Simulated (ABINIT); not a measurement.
## Bi: optical-spectrum calculation (part 2 of 2)

The same run, continued: Bi (C2/m, 2 atoms in the cell); Kohn-Sham DFT of a periodic cell, LDA, HGH LDA, no spin polarisation (ABINIT 10.8.3); cutoff 380.96 eV, 10×10×16 k-mesh, Gaussian smearing of 0.2 eV. The structure derives from a Materials Project entry. The geometry was changed: volume scaled by 1.04.

Geometry of the input (Å; fractional positions):
```
3.5345  -3.1738  0.0000
3.5345  3.1738  0.0000
-1.2768  0.0000  3.1545
Bi 0.7531  0.7531  0.8574
Bi 0.2469  0.2469  0.1426
```

Log, continued:
```
--- !ResultsGS
iteration_state: {dtset: 1, }
comment   : Summary of ground state results
lattice_vectors:
- [  6.6792481,  -5.9976144,   0.0000000, ]
- [  6.6792481,   5.9976144,   0.0000000, ]
- [ -2.4128381,   0.0000000,   5.9611835, ]
lattice_lengths: [   8.97684,    8.97684,    6.43098, ]
lattice_angles: [106.210, 106.210,  83.844, ] # degrees, (23, 13, 12)
lattice_volume:   4.7760471E+02
convergence: {deltae: -1.599E-14, res2:  6.471E-14, residm:  3.150E-05, diffor: null, }
etotal    :  -1.12324808E+01
entropy   :   0.00000000E+00
fermie    :   4.16229512E-02
cartesian_stress_tensor: # hartree/bohr^3
- [  1.79518013E-04,   0.00000000E+00,   1.00267090E-05, ]
- [  0.00000000E+00,   1.87236625E-04,   0.00000000E+00, ]
- [  1.00267090E-05,   0.00000000E+00,   1.74369417E-04, ]
pressure_GPa:  -5.3068E+00
xred      :
- [  7.5306E-01,   7.5306E-01,   8.5738E-01, Bi]
- [  2.4694E-01,   2.4694E-01,   1.4262E-01, Bi]
cartesian_forces: # hartree/bohr
- [  2.59088253E-03,  -1.95120333E-20,   2.01161296E-03, ]
- [ -2.59088253E-03,   1.95120333E-20,  -2.01161296E-03, ]
force_length_stats: {min:   3.28013094E-03, max:   3.28013094E-03, mean:   3.28013094E-03, }
...

 Integrated electronic density in atomic spheres:
 ------------------------------------------------
 Atom  Sphere_radius  Integrated_density
    1        2.00000          1.42475072
    2        2.00000          1.42475072
================================================================================

 ----iterations are completed or convergence reached----

 Mean square residual over all n,k,spin=   35.605E-09; max=  31.500E-06
 reduced coordinates (array xred) for    2 atoms
       0.753061000000      0.753061000000      0.857382000000
       0.246939000000      0.246939000000      0.142618000000
 rms dE/dt=  1.4513E-02; max dE/dt=  1.7305E-02; dE/dt below (all hartree)
    1      -0.017305147193     -0.017305147193     -0.005740213906
    2       0.017305147193      0.017305147193      0.005740213906

 cartesian coordinates (angstrom) at end:
    1      4.22867547210524     0.00000000000000     2.70463077734301
    2      1.56351732619476    -0.00000000000000     0.44989168445699

 cartesian forces (hartree/bohr) at end:
    1      0.00259088253264    -0.00000000000000     0.00201161296262
    2     -0.00259088253264     0.00000000000000    -0.00201161296262
 frms,max,avg= 1.8937845E-03 2.5908825E-03   0.000E+00  0.000E+00  0.000E+00 h/b

 cartesian forces (eV/Angstrom) at end:
    1      0.13322853650693    -0.00000000000000     0.10344129757020
    2     -0.13322853650693     0.00000000000000    -0.10344129757020
 frms,max,avg= 9.7382314E-02 1.3322854E-01   0.000E+00  0.000E+00  0.000E+00 e/A
 length scales=  1.000000000000  1.000000000000  1.000000000000 bohr
              =  0.529177210544  0.529177210544  0.529177210544 angstroms
 Fermi (or HOMO) energy (hartree) =   0.04162   Average Vxc (hartree)=  -0.30634
 Eigenvalues (hartree) for nkpt= 447  k points:
 kpt#   1, nband=  9, wtk=  0.00063, kpt=  0.0000  0.0000  0.0000 (reduced coord)
  -0.42863   -0.29692   -0.06343   -0.05349    0.15136    0.15262    0.17552    0.18605
   0.19136
      occupation numbers for kpt#   1
   2.00000    2.00000    2.00000    2.00000    0.00000    0.00000    0.00000    0.00000
   0.00000
 prteigrs : prtvol=0 or 1, do not print more k-points.

--- !EnergyTerms
iteration_state     : {dtset: 1, }
comment             : Components of total free energy in Hartree
kinetic             :  3.25660186989864E+00
hartree             :  3.91024955705132E-01
xc                  : -2.65717292738507E+00
Ewald energy        : -1.15128008827761E+01
psp_core            :  1.45705076706402E+00
local_psp           : -2.24363058104955E+00
non_local_psp       :  7.73399230040503E-02
internal            : -1.12315868755389E+01
'-kT*entropy'       : -8.93962696012750E-04
total_energy        : -1.12324808382349E+01
total_energy_eV     : -3.05651374589790E+02
band_energy         : -1.59097243878024E+00
...

 Cartesian components of stress tensor (hartree/bohr^3)
  sigma(1 1)=  1.79518013E-04  sigma(3 2)=  0.00000000E+00
  sigma(2 2)=  1.87236625E-04  sigma(3 1)=  1.00267090E-05
  sigma(3 3)=  1.74369417E-04  sigma(2 1)=  0.00000000E+00

-Cartesian components of stress tensor (GPa)         [Pressure= -5.3068E+00 GPa]
- sigma(1 1)=  5.28160228E+00  sigma(3 2)=  0.00000000E+00
- sigma(2 2)=  5.50869168E+00  sigma(3 1)=  2.94995964E-01
- sigma(3 3)=  5.13012535E+00  sigma(2 1)=  0.00000000E+00

================================================================================
== DATASET  2 ==================================================================

--- !DatasetInfo
iteration_state: {dtset: 2, }
dimensions: {natom: 2, nkpt: 447, mband: 17, nsppol: 1, nspinor: 1, nspden: 1, mpw: 1211, }
cutoff_energies: {ecut:  14.0, pawecutdg:  -1.0, }
electrons: {nelect:   1.00000000E+01, charge:   0.00000000E+00, occopt:   7.00000000E+00, tsmear:   7.34986000E-03, }
meta: {optdriver: 0, ionmov: 0, optcell: 0, iscf: -3, paral_kgb: 0, }
...

 mkfilename : getden/=0, take file _DEN from output of DATASET   1.

 Exchange-correlation functional for the present dataset will be:
  LDA: Perdew-Wang 92 LSD fit to Ceperley-Alder data - ixc=7
  J.P.Perdew and Y.Wang, PRB 45, 13244 (1992)

 Real(R)+Recip(G) space primitive vectors, cartesian coordinates (Bohr,Bohr^-1):
 R(1)=  6.6792481 -5.9976144  0.0000000  G(1)=  0.0748587 -0.0833665  0.0302997
 R(2)=  6.6792481  5.9976144  0.0000000  G(2)=  0.0748587  0.0833665  0.0302997
 R(3)= -2.4128381  0.0000000  5.9611835  G(3)=  0.0000000  0.0000000  0.1677519
 Unit cell volume ucvol=  4.7760471E+02 bohr^3
 Angles (23,13,12)=  1.06210145E+02  1.06210145E+02  8.38443507E+01 degrees

 getcut: wavevector=  0.0000  0.0000  0.0000  ngfft=  32  32  24
         ecut(hartree)=     14.000   => boxcut(ratio)=   2.11733
--------------------------------------------------------------------------------

================================================================================

--- !BeginCycle
iteration_state: {dtset: 2, }
solver: {iscf: -3, nstep: 120, nline: 4, wfoptalg: 0, }
tolerances: {tolwfr: 1.00E-12, }
...

     iter   Etot(hartree)      deltaE(h)  residm     vres2
 Non-SCF case, kpt    1 (  0.00000  0.00000  0.00000), residuals and eigenvalues=
  2.92E-13  4.25E-13  4.80E-13  2.36E-13  3.07E-13  1.12E-13  2.74E-13  5.39E-13
  3.76E-13  2.33E-13  1.32E-13  1.35E-13  1.24E-13  3.55E-13  2.37E-13  5.29E-13
  4.05E-13
 -4.2863E-01 -2.9692E-01 -6.3428E-02 -5.3487E-02  1.5136E-01  1.5262E-01
  1.7552E-01  1.8605E-01  1.9136E-01  2.8632E-01  3.4435E-01  3.6581E-01
  3.8710E-01  4.4314E-01  4.4509E-01  4.5803E-01  4.7324E-01
 prteigrs : prtvol=0 or 1, do not print more k-points.

--- !ResultsGS
iteration_state: {dtset: 2, }
comment   : Summary of ground state results
lattice_vectors:
- [  6.6792481,  -5.9976144,   0.0000000, ]
- [  6.6792481,   5.9976144,   0.0000000, ]
- [ -2.4128381,   0.0000000,   5.9611835, ]
lattice_lengths: [   8.97684,    8.97684,    6.43098, ]
lattice_angles: [106.210, 106.210,  83.844, ] # degrees, (23, 13, 12)
lattice_volume:   4.7760471E+02
convergence: {deltae:  0.000E+00, res2:  0.000E+00, residm:  9.999E-13, diffor:  0.000E+00, }
etotal    :  -1.12324808E+01
entropy   :   0.00000000E+00
fermie    :   4.16229512E-02
cartesian_stress_tensor: null
pressure_GPa: null
xred      :
- [  7.5306E-01,   7.5306E-01,   8.5738E-01, Bi]
- [  2.4694E-01,   2.4694E-01,   1.4262E-01, Bi]
cartesian_forces: null
force_length_stats: {min: null, max: null, mean: null, }
...

 Integrated electronic density in atomic spheres:
 ------------------------------------------------
 Atom  Sphere_radius  Integrated_density
    1        2.00000          1.42475074
    2        2.00000          1.42475074
================================================================================

 ----iterations are completed or convergence reached----

 Mean square residual over all n,k,spin=   38.673E-14; max=  99.987E-14
 reduced coordinates (array xred) for    2 atoms
       0.753061000000      0.753061000000      0.857382000000
       0.246939000000      0.246939000000      0.142618000000

 cartesian coordinates (angstrom) at end:
    1      4.22867547210524     0.00000000000000     2.70463077734301
    2      1.56351732619476    -0.00000000000000     0.44989168445699
 length scales=  1.000000000000  1.000000000000  1.000000000000 bohr
              =  0.529177210544  0.529177210544  0.529177210544 angstroms
 Eigenvalues (hartree) for nkpt= 447  k points:
 kpt#   1, nband= 17, wtk=  0.00063, kpt=  0.0000  0.0000  0.0000 (reduced coord)
  -0.42863   -0.29692   -0.06343   -0.05349    0.15136    0.15262    0.17552    0.18605
   0.19136    0.28632    0.34435    0.36581    0.38710    0.44314    0.44509    0.45803
   0.47324
      occupation numbers for kpt#   1
   2.00000    2.00000    2.00000    2.00000    0.00000    0.00000    0.00000    0.00000
   0.00000    0.00000    0.00000    0.00000    0.00000    0.00000    0.00000    0.00000
   0.00000
 prteigrs : prtvol=0 or 1, do not print more k-points.

--- !EnergyTerms
iteration_state     : {dtset: 2, }
comment             : Components of total free energy in Hartree
kinetic             :  3.25660190792832E+00
hartree             :  3.91024955705132E-01
xc                  : -2.65717292738507E+00
Ewald energy        : -1.15128008827761E+01
psp_core            :  1.45705076706402E+00
local_psp           : -2.24363058104955E+00
non_local_psp       :  7.73399186692785E-02
internal            : -1.12315868418440E+01
'-kT*entropy'       : -8.93962691925796E-04
total_energy        : -1.12324808045359E+01
...

--- !EnergyTermsDC
iteration_state     : {dtset: 2, }
comment             : '"Double-counting" decomposition of free energy'
band_energy         : -1.59097243939028E+00
Ewald energy        : -1.15128008827761E+01
psp_core            :  1.45705076706402E+00
xc_dc               :  4.15135679560497E-01
internal            : -1.12315868755419E+01
'-kT*entropy'       : -8.93962691925796E-04
total_energy_dc     : -1.12324808382338E+01
...

================================================================================
== DATASET  3 ==================================================================

--- !DatasetInfo
iteration_state: {dtset: 3, }
dimensions: {natom: 2, nkpt: 447, mband: 13, nsppol: 1, nspinor: 1, nspden: 1, mpw: 1211, }
cutoff_energies: {ecut:  14.0, pawecutdg:  -1.0, }
electrons: {nelect:   1.00000000E+01, charge:   0.00000000E+00, occopt:   7.00000000E+00, tsmear:   7.34986000E-03, }
meta: {optdriver: 8, wfk_task: 7, }
...

 mkfilename : getwfk/=0, take file _WFK from output of DATASET   2.

 Exchange-correlation functional for the present dataset will be:
  LDA: Perdew-Wang 92 LSD fit to Ceperley-Alder data - ixc=7
  J.P.Perdew and Y.Wang, PRB 45, 13244 (1992)

--------------------------------------------------------------------------------

 Computation of velocity matrix elements (DDK)

 Parameters extracted from the Abinit header:
    ecut:     14.0
    nkpt:    1600
    mband:   17
    nsppol:  1
    nspinor: 1
    useylm:  0
    inclvkb: 2
    bmin: 1, bmax: 17
    Computing diagonal and off-diagonal matrix elements
    Between band index bmin: 1, bmax: 17

== END DATASET(S) ==============================================================
================================================================================

 -outvars: echo values of variables after computation  --------
            acell      1.0000000000E+00  1.0000000000E+00  1.0000000000E+00 Bohr
           etotal1    -1.1232480838E+01
           etotal2    -1.1232480838E+01
           etotal3     0.0000000000E+00
            fcart1     2.5908825326E-03 -1.9512033305E-20  2.0116129626E-03
                      -2.5908825326E-03  1.9512033305E-20 -2.0116129626E-03
            fcart3     0.0000000000E+00  0.0000000000E+00  0.0000000000E+00
                       0.0000000000E+00  0.0000000000E+00  0.0000000000E+00
            rprim      6.6792480843E+00 -5.9976144015E+00  0.0000000000E+00
                       6.6792480843E+00  5.9976144015E+00  0.0000000000E+00
                      -2.4128381114E+00  0.0000000000E+00  5.9611835108E+00
           strten1     1.7951801278E-04  1.8723662453E-04  1.7436941651E-04
                       0.0000000000E+00  1.0026709024E-05  0.0000000000E+00
           strten3     0.0000000000E+00  0.0000000000E+00  0.0000000000E+00
                       0.0000000000E+00  0.0000000000E+00  0.0000000000E+00
           xangst      4.2286754721E+00  1.4497509277E-16  2.7046307773E+00
                       1.5635173262E+00 -2.7754458197E-17  4.4989168446E-01
             xred      7.5306100000E-01  7.5306100000E-01  8.5738200000E-01
                       2.4693900000E-01  2.4693900000E-01  1.4261800000E-01
 Calculation completed.
```

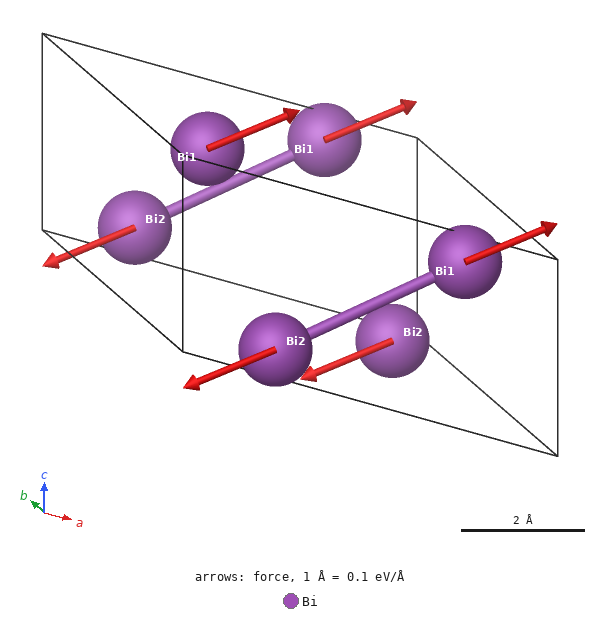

**Figure 1.** Forces on the atoms as red arrows (ball-and-stick view of the cell 2 times as large as that of the calculation, set on its symmetry axes, seen slightly off an axis; atoms are numbered from 1 in the order of the input). The largest act on Bi1, Bi2 (0.17 eV/Å). The geometry is not a stationary point of this energy.

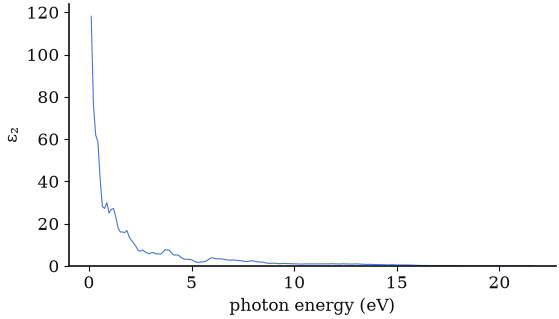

**Figure 2.** Imaginary part of the dielectric function (first component that the program prints). The highest peak, 118.1, lies at 0.11 eV.

Results in brief:

```tsv
quantity	value
outcome	converged
space group (tolerance 0.01 Å)	C2/m (12)
electrons treated	10
free energy	−305.6514 eV
Fermi energy	1.133 eV
gap on the k-point mesh	none (metallic)
pressure	−5.31 GPa
largest force (length of the vector)	0.169 eV/Å
wall time	3.1 min
peak memory	0.64 GiB
```

Notes:

Points of doubt noted for this run: no intraband term. Spin–orbit coupling is left out, which matters for Bi. The cell is under a tension of 5.3 GPa at this level, so it is not at its equilibrium volume.

Hardware used: one thread of Intel Xeon Platinum 8375C (Ice Lake). The host was shared with other jobs.
